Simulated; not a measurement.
```
Li F
1.0
     3.08105    0.00000    0.00000
    -1.54053    2.66827    0.00000
     0.00000    0.00000    4.78523
Li F
2 2
Direct
  0.33333 0.66667 0.38244
  0.66667 0.33333 0.88244
  0.33333 0.66667 0.99256
  0.66667 0.33333 0.49256
```

Space group P6₃mc; a cell that goes back to a database of computed crystals (as listed there, or changed since), not necessarily the ambient phase; started from the database structure prototype, which need not be the ambient phase.

All numbers below come from an electronic-structure code, DFT, HSE06, plane waves, PAW.

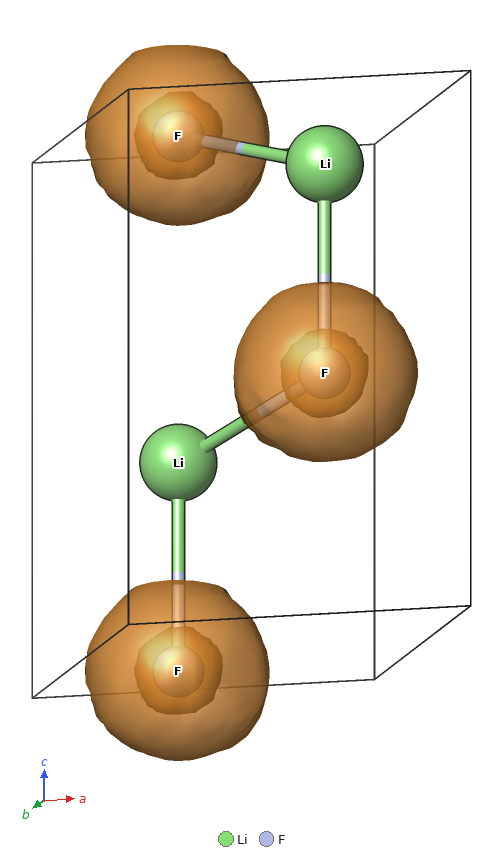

LiF. Isosurface of the ELF at 0.75 (orange), seen at an oblique angle. Core shells and regions of very low density are left out. Sticks mark near contacts.

**Identify the bonds, lone pairs and shells in this picture.**

At this value the surface marks out two regions wrapped around F (the valence shell of each), counted in one cell of 4 atoms. Any copies at cell faces, edges or corners count once. Profiles from the grid: Li–F (1.86 Å): the ELF peaks at about 0.80 in the valence shell of F, 0.6 Å from its nucleus, and falls to about 0 next to Li (a largely ionic contact).

**Does the calculation make it a metal, or give it a gap?**

It is gapped, with a Kohn–Sham gap of 10.0 eV at the computed k-points (the band edges may lie off the mesh, which would make the gap smaller).

Cost: the HSE06 single point behind this (4 atoms in its input) took 16 s (wall time) on 4 threads of Arm Neoverse V1, with a peak memory of 0.83 GiB. Command: `dft run input.yaml --threads 4 --pin off --max-ram 4608MiB --backend cpu --events-out ev --progress --plain --runs-dir out`. The host was shared, and the program was a development build.
